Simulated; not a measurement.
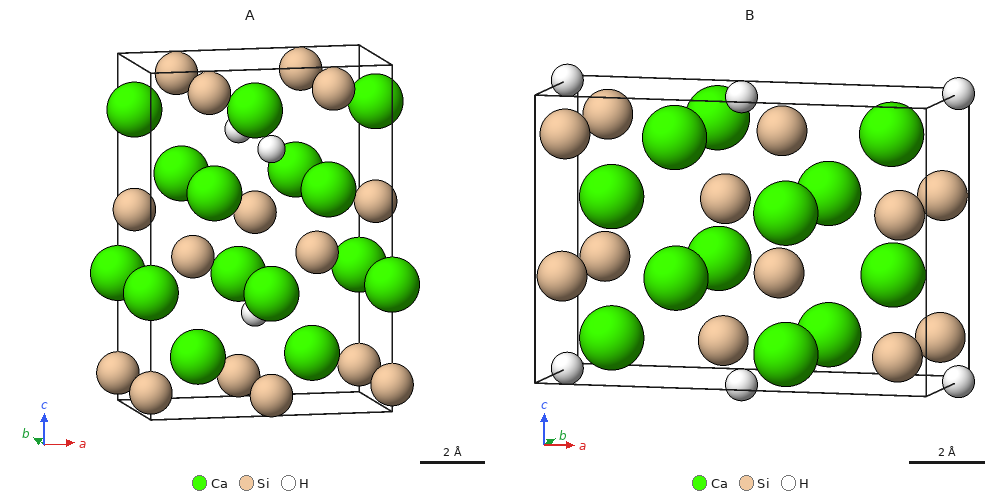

Two structures of Ca₄Si₄H, each relaxed to rest (conventional cells in solid outline, small ones repeated, not to one scale). Method: DFT PBE, scalar-relativistic, plane waves, PAW, without spin polarisation.

Which two forms are compared?

A: 18 atoms a cell on a base-centred orthorhombic lattice, Amm2. B: 18 atoms a cell on a base-centred monoclinic lattice, C2.

Compare their energies: which is lower?

A is lower, by 127 meV/atom at this level of theory (energies at zero smearing). Volumes: A 21.2, B 21.4 Å³/atom.

Cost: of two timed runs behind this (PBE cell relaxation), the shorter needed 61 s of wall time and the longer 77 s, on 2 threads of Intel Xeon Platinum 8375C (Ice Lake). Shared hosts; development build.
